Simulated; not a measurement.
Al9Ga9CN17 (cell charge −1, with a compensating background) (cell with a defect)

Input

```
crystal:
  lattice:
    - [4.7583312058, 2.7472238025, 5.1427755772]
    - [-4.7583312058, 2.7472238026, 5.1427755772]
    - [-1.0e-10, -5.4944476051, 5.1427755772]
  atoms:
    - { symbol: Al, position: [0.6666506977, 0.6659877824, 0.6678833898] }
    - { symbol: Al, position: [0.6660689795, 0.999811367, 0.3341810103] }
    - { symbol: Al, position: [0.9924287291, 0.327743586, 0.6661254749] }
    - { symbol: Al, position: [0.666647455, 0.3335416635, 1.0003153461] }
    - { symbol: Al, position: [1.0001537867, 0.6663304177, 0.3331971369] }
    - { symbol: Al, position: [0.3302720814, 0.9904453724, 0.6717418301] }
    - { symbol: Al, position: [1.0001468455, 0.9988186391, 1.0006926303] }
    - { symbol: Al, position: [0.3321044705, 0.3352922127, 0.3266099731] }
    - { symbol: Al, position: [0.3345854068, 0.6657261948, 1.000049538] }
    - { symbol: Ga, position: [0.3908129315, 0.382690646, 0.7209692692] }
    - { symbol: Ga, position: [0.3889726723, 0.7191716543, 0.3879746143] }
    - { symbol: Ga, position: [0.719702227, 0.0532250382, 0.7226729531] }
    - { symbol: Ga, position: [0.3889804298, 0.053642909, 0.0534815818] }
    - { symbol: Ga, position: [0.7197388552, 0.3883314657, 0.3875851549] }
    - { symbol: Ga, position: [0.0547117039, 0.7182894647, 0.7220377033] }
    - { symbol: Ga, position: [0.7221545026, 0.7213975133, 0.055719412] }
    - { symbol: Ga, position: [0.0555441323, 0.054516521, 0.3888745903] }
    - { symbol: Ga, position: [0.0547408275, 0.3877014877, 0.0526381983] }
    - { symbol: C, position: [0.2625685146, 0.2590525477, 0.5924553124] }
    - { symbol: "N", position: [0.2596418483, 0.5946467721, 0.257381819] }
    - { symbol: "N", position: [0.5932851249, 0.9244693838, 0.5939918554] }
    - { symbol: "N", position: [0.2596246039, 0.9230463027, 0.9289764432] }
    - { symbol: "N", position: [0.5933012472, 0.2596558735, 0.2588124198] }
    - { symbol: "N", position: [0.9251896148, 0.5928478527, 0.5931053841] }
    - { symbol: "N", position: [0.5939853962, 0.5928375528, 0.9271645185] }
    - { symbol: "N", position: [0.9257542357, 0.925903535, 0.2602781622] }
    - { symbol: "N", position: [0.925188774, 0.2587439043, 0.9272144775] }
    - { symbol: "N", position: [0.5457444258, 0.5447307511, 0.543149266] }
    - { symbol: "N", position: [0.5429345326, 0.8757872265, 0.2101146357] }
    - { symbol: "N", position: [0.8716500106, 0.2075385521, 0.5418857976] }
    - { symbol: "N", position: [0.5457332622, 0.208808976, 0.8790615495] }
    - { symbol: "N", position: [0.8769389224, 0.5417916478, 0.2094544257] }
    - { symbol: "N", position: [0.2087803046, 0.8714623737, 0.5425153272] }
    - { symbol: "N", position: [0.87693426, 0.8751258624, 0.8761145897] }
    - { symbol: "N", position: [0.2087795376, 0.208167143, 0.2058140857] }
    - { symbol: "N", position: [0.2106948405, 0.5432540919, 0.8775921447] }
  host:
    lattice:
      - [3.1722208039, 0.0, 0.0]
      - [-1.5861104019, 2.7472238026, 0.0]
      - [0.0, 0.0, 5.1427755772]
    atoms:
      - { symbol: Al, position: [0.0, 0.0, 0.9992953879] }
      - { symbol: Ga, position: [0.6666666667, 0.3333333333, 0.4972710442] }
      - { symbol: "N", position: [0.6666666667, 0.3333333333, 0.1116634289] }
      - { symbol: "N", position: [0.0, 0.0, 0.628170149] }
total_charge: -1
basis:
  ecutwfc: 420
  xc_grid: 2
kpoints:
  mp_grid: { grid: [2, 2, 2], shift: [0.5, 0.5, 0.5] }
hamiltonian:
  xc: pbe
scf:
  occupations: { method: gaussian, width: 0.01 }
output:
  forces: true
  stress: false
  eigenvalues: true
  charged_corrections:
    defect_position: [0.25944337, 0.25944337, 0.5927767]
    epsilon: [[9.311, 0.0, 0.0], [0.0, 9.311, 0.0], [0.0, 0.0, 10.5141]]
  write_density: true
  write_potential: true
  elf: true
  volumetric_format: npy
relax:
  adjacent_minimum: "off"
  f_tol: 0.025
  max_steps: 45
```

Launched as:

```sh
dft run input.yaml --threads 4 --pin off --max-ram 10240MiB --backend cpu --events-out ev --progress --plain --runs-dir out
```

The fields are those of the run's last geometry, not of the input's.

Level of theory: DFT PBE, scalar-relativistic, plane waves, PAW.

The density is the valence pseudo-density of a PAW calculation; it isn't the true density close to the nuclei.

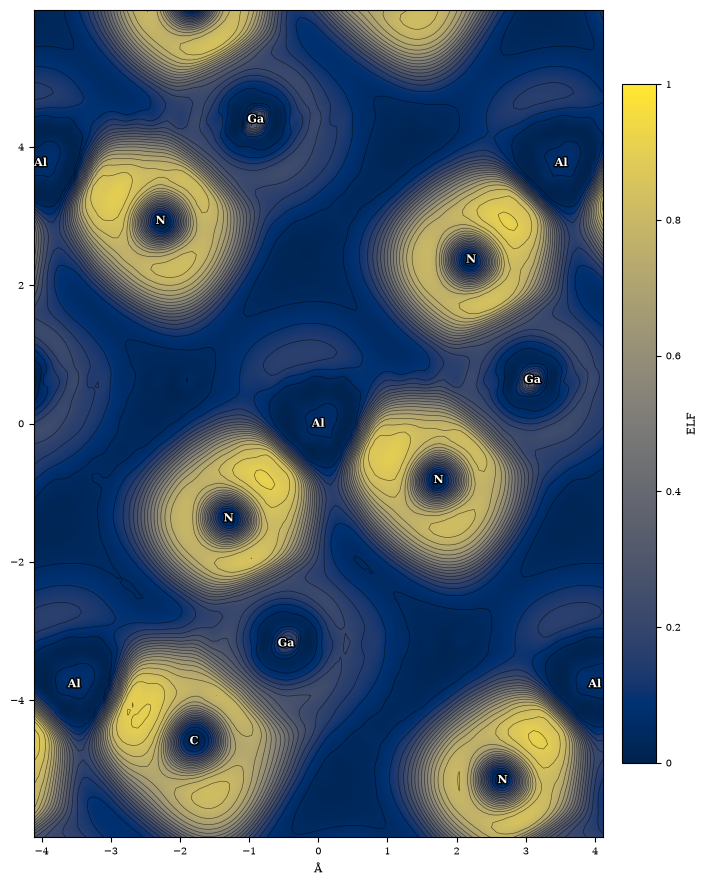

Figure 1. ELF on the (101̄) plane of the calculation cell.

Describe what can be read from this map.

The plane passes through Al, Ga, C and N nuclei. Al–N (1.89 Å): the ELF peaks at about 0.90 between the atoms, as expected for a shared but strongly polarised pair. Al–C (1.92 Å): the ELF peaks at about 0.90 between the atoms: a polar covalent bond. Ga–C (1.94 Å): the ELF peaks at about 0.80 in the valence shell of C, 0.7 Å from its nucleus, and is about 0.55 at the midpoint. Ga–N (1.95 Å): the ELF peaks at about 0.85 in the valence shell of N, 0.7 Å from its nucleus, and is about 0.45 at the midpoint. Al–N (1.92 Å): the ELF peaks at about 0.90 between the atoms; a polar covalent bond.

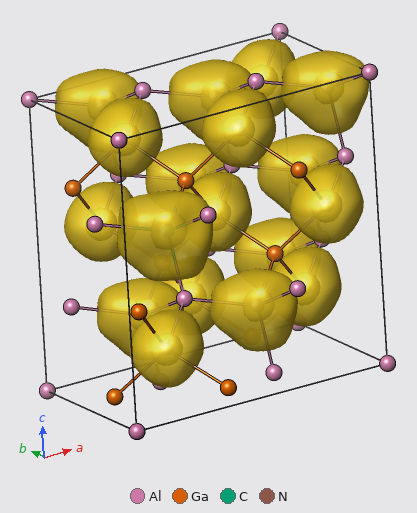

Figure 2. Isosurface of the ELF at 0.65 (yellow), seen at an oblique angle. Only the valence region is drawn (cores and ρ < 0.01 e/Å³ removed). Sticks mark near contacts.

Identify the bonds, lone pairs and shells in this picture.

At this value the surface marks out one region on C in which the atom's valence shell and bonds are merged and 17 regions on N in which the atom's valence shell and bonds are merged, counted in one cell of 36 atoms. Any copies at cell faces, edges or corners count once.

Metal or insulator at this level of theory?

It is gapped, with a Kohn–Sham gap of 3.4 eV at the computed k-points (the band edges may lie off the mesh, which would make the gap smaller).

Time and hardware: the PBE relaxation behind this (36 atoms in its input) took 82 s (wall time) on 4 threads of Intel Xeon at 2.5 GHz (Skylake/Cascade Lake), with a peak memory of 1.4 GiB. The machine was shared with other jobs. The program was a development build.
